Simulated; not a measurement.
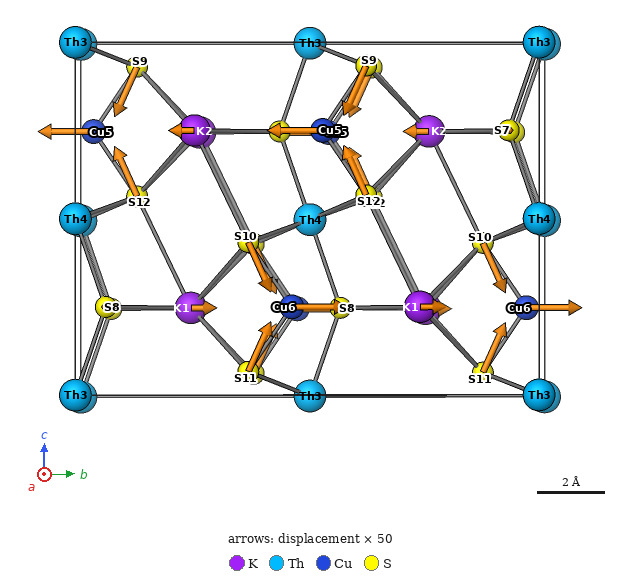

This is a relaxation of a crystal of KThCuS$_{3}$ (set up in Cmcm). The starting structure is drawn; orange arrows show the displacements, 50 times their true length.

Style: ball-and-stick. Shown: the conventional cell (2 times the calculation's cell), from a free direction. Lengths and directions refer to the drawn axes.

All numbers below come from an electronic-structure code, DFT, PBE, plane-wave PAW, default files, scalar-relativistic. Settings: plane-wave cutoff 420 eV; k-point mesh 7 × 7 × 3; occupations fermi dirac; smearing width 0.02 eV; no spin polarisation; atoms relaxed in a fixed cell; force threshold 0.02 eV/Å; at most 60 steps.

### What did the optimiser do to the structure, and how much energy did it gain?

Over 4 geometry steps the energy falls by 10.8 meV per cell of the calculation. Largest force component: 0.15 eV/Å at the start, 0.0033 eV/Å at the end. The largest moves, 0.034 Å, are those of Cu5, Cu6, S9, S10, S11 and S12. Cu6 goes along +b. Largest moves by element: Cu 0.034 Å, S 0.033 Å, K 0.016 Å. Th stays in place. The lattice vectors keep their values. Among the contacts that change: K1–S12 3.700 → 3.740 Å, Cu5–S7 2.456 → 2.436 Å, K1–S10 3.338 → 3.319 Å, K1–S8 3.197 → 3.212 Å. The space group stays Cmcm (No. 63). The run took of the order of 4 core-minutes on a shared host.
